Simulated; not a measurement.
Run report: AlGaP$_{2}$, molecular dynamics (part 2 of 2)

AlGaP$_{2}$ (P-4m2, 16 atoms in the cell); DFT PBE, scalar-relativistic, plane waves, PAW, no spin polarisation; cutoff 420 eV, 2×2×2 k-mesh, Fermi–Dirac smearing of 0.1034 eV. The structure derives from a Materials Project entry. It belongs to a series of runs on one base structure; here: dynamics (NVT, Langevin thermostat) at 1200 K, volume × 1.04.

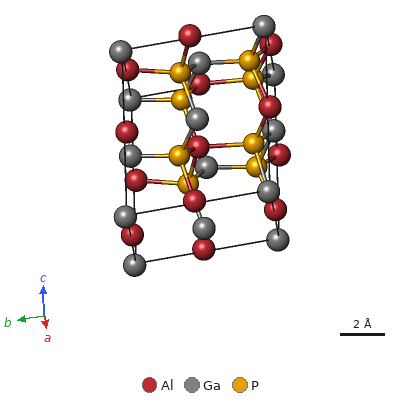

Fig. 1: The geometry at step 11 of the log (ball-and-stick view of the cell of the calculation, seen at an oblique angle).

What the program printed, continued
```
md step    51: t =   153.00 fs  T =  1021.2 K  F+E_penalty+E_count = -23333.68294450 eV  E_kin = 2.111952 eV  P_inst = 0.2159 GPa  (6 SCF iters)
SCF 53 converged in 6 iterations: F = -23333.489936 eV  dr2 = 4.99e-8
md step    52: t =   156.00 fs  T =   927.5 K  F+E_penalty+E_count = -23333.48993622 eV  E_kin = 1.918223 eV  P_inst = 0.2759 GPa  (6 SCF iters)
SCF 54 converged in 6 iterations: F = -23333.376443 eV  dr2 = 4.17e-8
md step    53: t =   159.00 fs  T =   986.7 K  F+E_penalty+E_count = -23333.37644336 eV  E_kin = 2.040561 eV  P_inst = 0.3555 GPa  (6 SCF iters)
iter 1 solved again at ethr=1.42e-5 eV; its pass at ethr=3.10e-3 eV (dr2=1.47e-2 eV) is discarded
SCF iter   1: F=—  HF=-23333.318240 eV  |F-HF|=—  |Δ(HF+E_count)|=         —  Δρ=2.07e-3  dr2=1.52e-2  ethr=1.42e-5  ⟨swp⟩=2.0  Hψ=1582  notcnv=0
preconditioner: auto → Resta (q_TF=auto, 2.240 Å⁻¹)  ε∞=4.0  [insulator: Δε(μ)=1.490 eV  Ē_g=11.943 eV  σ=0.103 eV  W_gap=1.00  n_scr=58 (ndim 8)  ℏωp=20.6 eV  f_vac=0.000  D(μ)=0.01/eV (n_scr^D=0)  ε∞_Penn≈4.0]
SCF iter   2: F=—  HF=-23333.315760 eV  |F-HF|=—  |Δ(HF+E_count)|=   2.48e-3  Δρ=1.10e-3  dr2=3.71e-3  ethr=1.42e-5  ⟨swp⟩=2.0  Hψ=370  notcnv=0
SCF iter   3: F=—  HF=-23333.315359 eV  |F-HF|=—  |Δ(HF+E_count)|=   4.01e-4  Δρ=2.12e-4  dr2=1.66e-4  ethr=3.57e-6  ⟨swp⟩=2.2  Hψ=410  notcnv=0
SCF iter   4: F=—  HF=-23333.315359 eV  |F-HF|=—  |Δ(HF+E_count)|=   3.14e-7  Δρ=9.65e-5  dr2=2.98e-5  ethr=1.59e-7  ⟨swp⟩=2.0  Hψ=480  notcnv=0
SCF iter   5: F=—  HF=-23333.315360 eV  |F-HF|=—  |Δ(HF+E_count)|=   1.12e-6  Δρ=3.00e-5  dr2=3.50e-6  ethr=2.86e-8  ⟨swp⟩=2.0  Hψ=479  notcnv=0
SCF iter   6: F=—  HF=-23333.315361 eV  |F-HF|=—  |Δ(HF+E_count)|=   8.04e-7  Δρ=1.05e-5  dr2=4.70e-7  ethr=3.37e-9  ⟨swp⟩=2.0  Hψ=481  notcnv=0
SCF iter   7: F=-23333.315362 eV  HF=-23333.315362 eV  |F-HF|=3.27e-10  |Δ(HF+E_count)|=   4.42e-7  Δρ=2.15e-6  dr2=2.95e-8  ethr=9.62e-11  ⟨swp⟩=5.0  Hψ=902  notcnv=0
SCF 55 converged in 7 iterations: F = -23333.315362 eV  dr2 = 2.95e-8
md step    54: t =   162.00 fs  T =   927.8 K  F+E_penalty+E_count = -23333.31536155 eV  E_kin = 1.918834 eV  P_inst = 0.2823 GPa  (7 SCF iters)
```

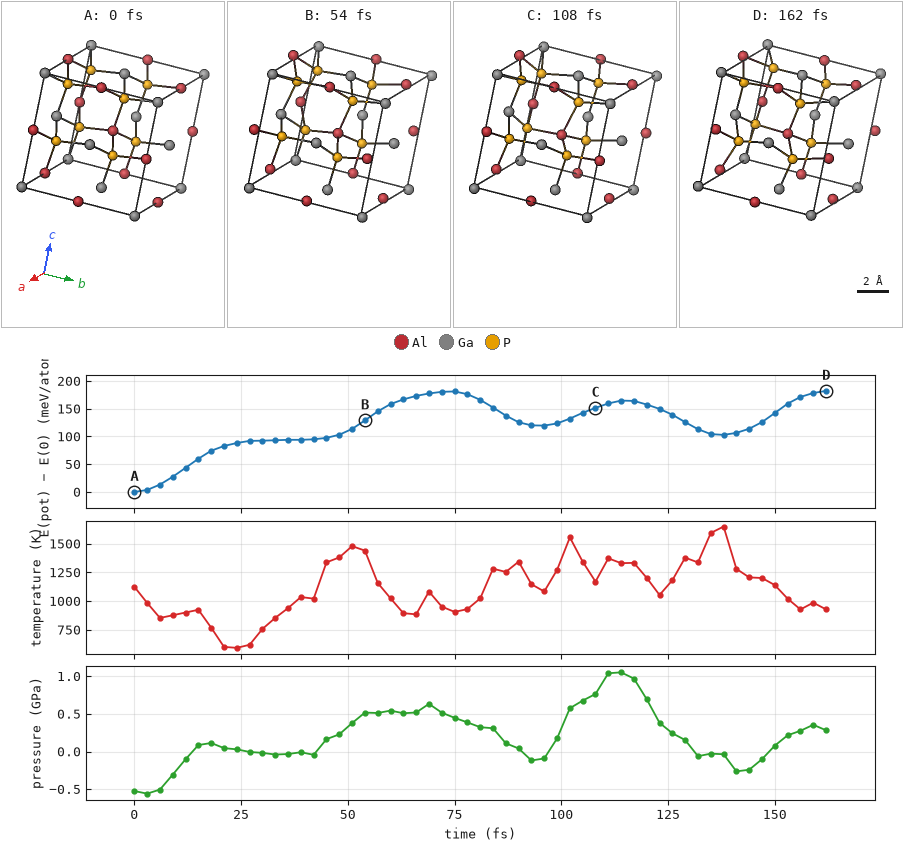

Fig. 2: Frames of the molecular dynamics (ball-and-stick, simulation cell, seen slightly off an axis) above the curves, on which the letters mark them. The trajectory kept here has 55 frames over 162 fs. The temperature starts at 1125 K, ranges from 593 to 1649 K and averages 1236 K over the second half. The potential energy ends 182.2 meV/atom above its first value. With the common drift removed, the root-mean-square displacement is 0.29 Å.

```
SCF converged after 7 iterations
Free energy (F): -23333.315362 eV
Harris-Foulkes:  -23333.315362 eV  (|F-HF|=3.27e-10)
Internal energy: -23333.314406 eV  (E = F + TS)
E sigma→0 (E₀):  -23333.314884 eV
Entropy (-TS):   -0.000956 eV (-0.060 meV/atom)
Fermi energy:    6.409105 eV
--- Per-component energies (eV) ---
  E_band       = -288.731582
  E_kinetic    = 1108.592421
  E_local      = -10476.770111  (includes V_loc(G=0)·N_el)
  E_nonlocal   = 2013.311514
  E_hartree    = 4808.537367
  E_xc         = -923.395091
  E_vxc        = -828.583628  (∫ρ·V_xc dr)
  E_paw        = -14381.290303  (= ΣΔE_a)
  E_vpaw       = -1722.358494  (= ΣTr[D̂ρ^β])
  E_aug_tail   = -0.000436  (compensation charges beyond the density's cutoff)
  E_ewald      = -5482.299768
  E_smearing   = -0.000956  (= −TS)
  E_closure    = 0.000000  (closes the sum)
  Σ components = -23333.315362   (vs F -23333.315362, Δ=0.00e0)
--- Forces (eV/Å), atoms counted from 1 ---
  atom   1  Al     0.53609653    -0.04821397    -0.84507583
  atom   2  Al    -2.64514633     1.06105440     0.70678843
  atom   3  Al     0.22575212    -1.20750784    -0.00497136
  atom   4  Al     3.87832017     0.93242479     1.89653785
  atom   5  Ga    -0.78358941    -0.49378293    -0.28885876
  atom   6  Ga    -0.33390617     0.40634408     0.67372117
  atom   7  Ga     0.94016609     1.35843395    -0.38348476
  atom   8  Ga    -0.74106813     0.95418401     0.36643116
  atom   9  P      1.23348831     0.68417809     0.21879532
  atom  10  P     -0.22339161    -0.03734831     0.76434030
  atom  11  P     -1.85705537    -0.52609004     1.21092251
  atom  12  P     -0.16902568    -1.29217108    -2.72138270
  atom  13  P      0.40953874    -1.32408407     0.17301581
  atom  14  P      0.43138650    -0.36565769     1.30947918
  atom  15  P     -0.23038359     0.30069775    -2.04336413
  atom  16  P     -0.67117483    -0.40246194    -1.03290231
  max |Σ_I F_I| component: 8.11e-6 eV/Å
--- Stress (GPa, compression-positive) ---
        1.095474      -0.177427       0.121727
       -0.177429      -0.604093      -1.250525
        0.121728      -1.250520      -1.457632
  P = ⅓ Tr σ = -0.3221 GPa (-3.221 kbar)
--- MD trajectory: 54 steps, t = 0.0 → 162.0 fs ---
  final state: T = 927.8 K   F+E_penalty+E_count = -23333.31536155 eV   E_kin = 1.918834 eV
```

Trajectory as extended XYZ (Å, eV, eV/Å), 6 of the 55 frames kept, from step=0 to step=54
```
16
Lattice="3.9164 -3.9164 -5.5274 3.9164 3.9164 5.5274 -3.9164 -3.9164 5.5274" Properties=species:S:1:pos:R:3:forces:R:3 step=0 time_fs=0.0 energy=-23336.23095 temperature=1125.0 pressure_GPa=-0.52
Al    1.9582   -1.9582    2.7637    0.0000   0.0000   0.0000
Al    1.9582    1.9582    2.7637    0.0000   0.0000   0.0000
Al   -1.9582   -1.9582    2.7637    0.0000   0.0000   0.0000
Al    1.9582   -1.9582   -2.7637    0.0000   0.0000   0.0000
Ga    0.0000   -3.9164    0.0000    0.0000   0.0000   0.0000
Ga    0.0000    0.0000    0.0000    0.0000   0.0000   0.0000
Ga    0.0000    0.0000    5.5274    0.0000   0.0000   0.0000
Ga    3.9164    0.0000    0.0000    0.0000   0.0000   0.0000
P     0.0000   -1.9582    1.3840    0.0000   0.0000   0.0761
P     0.0000   -5.8745    1.3840    0.0000   0.0000   0.0761
P     3.9164   -1.9582    1.3840    0.0000   0.0000   0.0761
P     0.0000   -1.9582    6.9114    0.0000   0.0000   0.0761
P     1.9582   -3.9164    4.1434    0.0000   0.0000  -0.0761
P     1.9582    0.0000    4.1434    0.0000   0.0000  -0.0761
P    -1.9582   -3.9164    4.1434    0.0000   0.0000  -0.0761
P     1.9582   -3.9164   -1.3840    0.0000   0.0000  -0.0761
16
Lattice="3.9164 -3.9164 -5.5274 3.9164 3.9164 5.5274 -3.9164 -3.9164 5.5274" Properties=species:S:1:pos:R:3:forces:R:3 step=11 time_fs=33.0 energy=-23334.73969 temperature=854.1 pressure_GPa=-0.04
Al    2.0789   -1.8285    2.7903   -1.1334  -0.9008  -0.8263
Al    2.0160    1.9777    2.9737   -0.7074   0.4142  -1.1699
Al   -1.9598   -2.1493    2.5915   -0.0957   0.8523   0.0717
Al    1.8046   -2.0598   -2.6380   -0.0420  -0.3112  -0.4160
Ga   -0.0083   -4.0457   -0.0993    1.2329  -0.0963   1.6558
Ga    0.0865    0.0430   -0.0123   -0.4051   0.1803   0.9060
Ga   -0.0619   -0.0370    5.5139    0.5260   0.6535   0.3672
Ga    3.8438    0.1542    0.0039    1.1308  -1.0573  -1.4468
P    -0.0015   -2.0072    1.2940    0.8411  -0.0506   0.1050
P    -0.1507   -5.9032    1.6980    1.7607   0.0270  -1.7135
P     3.8522   -1.7612    1.2594    0.7128  -1.8465   0.5724
P    -0.0476   -2.0178    6.8526   -0.2889   1.8345   1.8509
P     2.0374   -3.8013    4.1530   -0.2508   0.0292   0.1685
P     2.0162   -0.0033    4.1996   -1.0540   0.2121   0.0276
P    -1.8783   -3.9977    4.1056   -1.0297   0.5474  -0.0672
P     2.0474   -4.0751   -1.4506   -1.1972  -0.4879  -0.0856
16
Lattice="3.9164 -3.9164 -5.5274 3.9164 3.9164 5.5274 -3.9164 -3.9164 5.5274" Properties=species:S:1:pos:R:3:forces:R:3 step=22 time_fs=66.0 energy=-23333.46037 temperature=884.6 pressure_GPa=0.52
Al    1.7821   -1.8338    2.6226    2.5300  -0.5038   1.1315
Al    1.8615    2.1363    2.9252   -0.0349  -0.2246  -0.1994
Al   -1.9200   -2.1243    2.3744    1.6353  -0.4254   1.7806
Al    1.7914   -2.3506   -2.7228   -0.1927   1.1522   0.6650
Ga   -0.0086   -4.2116   -0.0299    0.0345   0.9449  -0.8209
Ga    0.1328    0.0238   -0.0578   -0.0544   0.7205   0.8484
Ga   -0.0639   -0.0446    5.6465    0.5704  -1.4785  -2.6503
Ga    3.9834    0.1103   -0.0907   -0.4149  -0.4227   0.6803
P     0.1910   -2.0401    1.1326   -2.0096  -0.3118  -0.7063
P    -0.1220   -5.7972    1.5891    0.0281  -1.5731  -0.0039
P     4.0569   -2.1305    1.1834   -2.0703   3.3536   0.8774
P    -0.2279   -1.8821    6.9363    1.1663  -1.6005   0.8814
P     2.0659   -3.7179    4.2314   -0.4049   0.1676  -0.8949
P     2.0424    0.0326    4.0006   -0.7584  -0.0238   0.8973
P    -1.8995   -3.8748    4.1660    0.1717  -1.2260  -1.6955
P     1.9853   -4.4114   -1.3533   -0.1960   1.4511  -0.7905
16
Lattice="3.9164 -3.9164 -5.5274 3.9164 3.9164 5.5274 -3.9164 -3.9164 5.5274" Properties=species:S:1:pos:R:3:forces:R:3 step=32 time_fs=96.0 energy=-23334.31615 temperature=1083.8 pressure_GPa=-0.09
Al    2.0046   -1.9231    2.5154   -1.5008   0.4558   0.9732
Al    1.9065    2.0988    2.8676    0.8051  -0.0569   0.4551
Al   -1.7592   -1.9786    2.5628   -0.2621  -1.0211   0.3091
Al    1.7429   -2.3294   -2.7002    1.2239   1.7330   0.4518
Ga   -0.0222   -4.2420    0.1273   -0.1974   0.5934  -2.2080
Ga    0.0635    0.0546   -0.0267    1.7561  -0.0846  -0.1444
Ga    0.0842   -0.1113    5.4813   -0.2780   0.2763   0.8733
Ga    4.1043    0.0410   -0.0172   -0.9676  -1.0485  -0.4302
P     0.0441   -2.1501    1.0312    0.5329   1.4781   1.1570
P    -0.0086   -5.9206    1.5886   -1.0305  -1.5263   0.1374
P     3.9626   -2.0041    1.4707    1.4051   0.0118  -1.8810
P    -0.0776   -2.0908    6.9385   -0.2285   0.9887   0.1618
P     2.1343   -3.6527    4.1751   -0.9320  -0.8864  -0.8125
P     1.8863    0.0135    4.0540    1.1679  -0.4124  -0.0277
P    -1.7642   -3.9147    3.9902   -0.6610  -1.0625   0.4971
P     2.0481   -4.2211   -1.3645   -0.8332   0.5617   0.4879
16
Lattice="3.9164 -3.9164 -5.5274 3.9164 3.9164 5.5274 -3.9164 -3.9164 5.5274" Properties=species:S:1:pos:R:3:forces:R:3 step=43 time_fs=129.0 energy=-23334.21702 temperature=1378.7 pressure_GPa=0.15
Al    1.9191   -1.8193    2.3657    1.6828  -1.2704   0.9394
Al    1.8269    1.9088    2.8959    1.4109  -0.7355  -0.2645
Al   -1.7462   -2.0219    2.9812   -0.5595   0.8236  -0.9441
Al    1.9589   -2.0660   -2.6239   -1.6478  -1.5959  -0.9338
Ga   -0.0101   -4.2008    0.0948   -0.8284  -0.2883  -0.0092
Ga    0.1094   -0.0769   -0.0425    0.2120  -0.2782  -0.0598
Ga    0.1424   -0.1792    5.5117   -0.7941   0.2400   1.3325
Ga    4.2233   -0.1636   -0.0651   -0.4176   0.5007  -0.2597
P    -0.0046   -2.1481    1.2281   -0.8657   0.7253   0.4518
P    -0.1407   -6.0960    1.5643    1.5363   0.0051  -0.9758
P     4.1624   -1.9539    1.4123   -0.4370  -1.1036  -0.0371
P     0.0577   -2.1851    6.8956   -0.7434   0.6162   0.6285
P     2.2029   -3.8646    4.0336   -0.9275   0.0082  -0.7570
P     1.9604   -0.3154    4.1321    0.5241   1.6960  -0.4095
P    -1.8401   -4.0907    3.9938    0.4995   1.5557   2.3230
P     1.9034   -3.9243   -1.1233    1.3553  -0.8989  -1.0247
16
Lattice="3.9164 -3.9164 -5.5274 3.9164 3.9164 5.5274 -3.9164 -3.9164 5.5274" Properties=species:S:1:pos:R:3:forces:R:3 step=54 time_fs=162.0 energy=-23333.31536 temperature=927.8 pressure_GPa=0.28
Al    1.9796   -1.9259    2.5292    0.5361  -0.0482  -0.8451
Al    2.0829    1.7832    2.6565   -2.6451   1.0611   0.7068
Al   -1.9253   -1.8584    3.1242    0.2258  -1.2075  -0.0050
Al    1.6858   -2.1131   -2.7388    3.8783   0.9324   1.8965
Ga    0.0313   -4.0403    0.1313   -0.7836  -0.4938  -0.2889
Ga    0.0454   -0.2083   -0.0651   -0.3339   0.4063   0.6737
Ga    0.1251   -0.2521    5.6063    0.9402   1.3584  -0.3835
Ga    4.3258   -0.3310   -0.1805   -0.7411   0.9542   0.3664
P    -0.2132   -2.1095    1.4429    1.2335   0.6842   0.2188
P    -0.0535   -6.0659    1.3550   -0.2234  -0.0373   0.7643
P     4.3791   -2.0712    1.2959   -1.8571  -0.5261   1.2109
P     0.0035   -2.0389    7.0129   -0.1690  -1.2922  -2.7214
P     2.1357   -3.8350    3.8754    0.4095  -1.3241   0.1730
P     1.9840   -0.0951    3.9802    0.4314  -0.3657   1.3095
P    -1.7796   -4.0605    4.4635   -0.2304   0.3007  -2.0434
P     2.0519   -3.8096   -1.0637   -0.6712  -0.4025  -1.0329
```

The run was set up as follows.

The input
```yaml
crystal:
  lattice:
    - [3.9163599147, -3.9163599147, -5.5274003563]
    - [3.9163599147, 3.9163599147, 5.5274003563]
    - [-3.9163599147, -3.9163599147, 5.5274003563]
  atoms:
    - { symbol: Al, position: [0.5, 0.5, 0.5] }
    - { symbol: Al, position: [0.0, 0.5, 0.0] }
    - { symbol: Al, position: [0.0, 0.0, 0.5] }
    - { symbol: Al, position: [0.5, 0.0, 0.0] }
    - { symbol: Ga, position: [0.5, 0.0, 0.5] }
    - { symbol: Ga, position: [0.0, 0.0, 0.0] }
    - { symbol: Ga, position: [0.0, 0.5, 0.5] }
    - { symbol: Ga, position: [0.5, 0.5, 0.0] }
    - { symbol: P, position: [0.25, 0.1251956, 0.3751956] }
    - { symbol: P, position: [0.75, 0.1251956, 0.8751956] }
    - { symbol: P, position: [0.75, 0.6251956, 0.3751956] }
    - { symbol: P, position: [0.25, 0.6251956, 0.8751956] }
    - { symbol: P, position: [0.75, 0.6248044, 0.8748044] }
    - { symbol: P, position: [0.25, 0.6248044, 0.3748044] }
    - { symbol: P, position: [0.25, 0.1248044, 0.8748044] }
    - { symbol: P, position: [0.75, 0.1248044, 0.3748044] }
basis:
  ecutwfc: 420
kpoints:
  mp_grid: { grid: [2, 2, 2], shift: [0.5, 0.5, 0.5] }
hamiltonian:
  xc: pbe
scf:
  occupations: { method: fermi_dirac, width: 0.1034 }
  lower_state_search: "off"
  convergence: { dr2_threshold: 1.0e-07 }
output:
  forces: true
  stress: true
md:
  timestep: 3.0
  n_steps: 54
  ensemble: nvt_langevin
  temperature: 1200.0
  initial_velocities: maxwell_boltzmann
  seed: 21299
  friction: 0.02
```

Launched with:
```bash
dft run input.yaml --threads 4 --pin off --max-ram 5120MiB --backend cpu --events-out ev --progress --plain --runs-dir out
```

Results in brief

| quantity | value |
| --- | --- |
| outcome | finished |
| mean temperature over the second half | 1236 K |
| trajectory | 54 steps, 162 fs |
| ensemble | nvt_langevin |
| temperature in the input | 1200.0 K |
| time step | 3.0 fs |
| space group of the start (tolerance 0.01 Å) | P-4m2 (115) |
| electrons treated | 104 |
| potential energy (free energy of the electrons) (last step) | −23333.3154 eV |
| Fermi energy (last step) | 6.409 eV |
| pressure (without the kinetic term) (last step) | −0.32 GPa |
| largest force (length of the vector) (last step) | 4.417 eV/Å |
| hardware | 4 threads of Intel Xeon (Granite Rapids), 192 GiB of memory available, shared host |
| wall time | 1.8 min (CPU time 6.2 min) |
| peak memory | 0.86 GiB |

Notes

The k-point mesh is coarse (a preliminary or cheap run), so energies and forces are approximate. The program warns: the SCF threshold is looser than advised for the printed stress. So short a trajectory is not equilibrated. The logged temperature at the start can lie below the typed one, since it is counted over all degrees of freedom.
